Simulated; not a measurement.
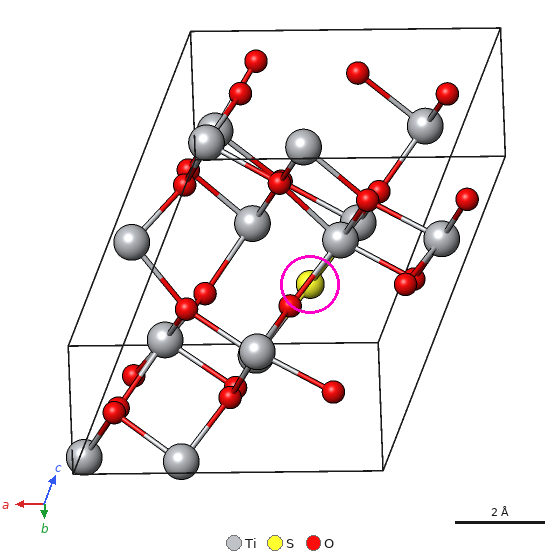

View from a general direction, drawn as a ball-and-stick model. One supercell is framed, with atoms on its boundary repeated. The host is TiO$_{2}$, in a cell of 30 sites, and the cell is neutral. A ring marks the defect's site.

### What kind of defect was put in?

Sulfur on an oxygen site (a substitutional impurity). It is bonded to three Ti in a distorted T-shaped arrangement at about 2.2 to 2.3 Å. Some metal-metal contacts may not be counted.

The atoms were relaxed in the host's cell with DFT PBE, scalar-relativistic, plane waves, PAW.

Run time: the PBE relaxation behind this (30 atoms in its input) took 44 s of wall time on 8 threads of Arm Neoverse V2, with a peak memory of 1.3 GiB. The machine was shared, so the time is rough. The program was a development build.
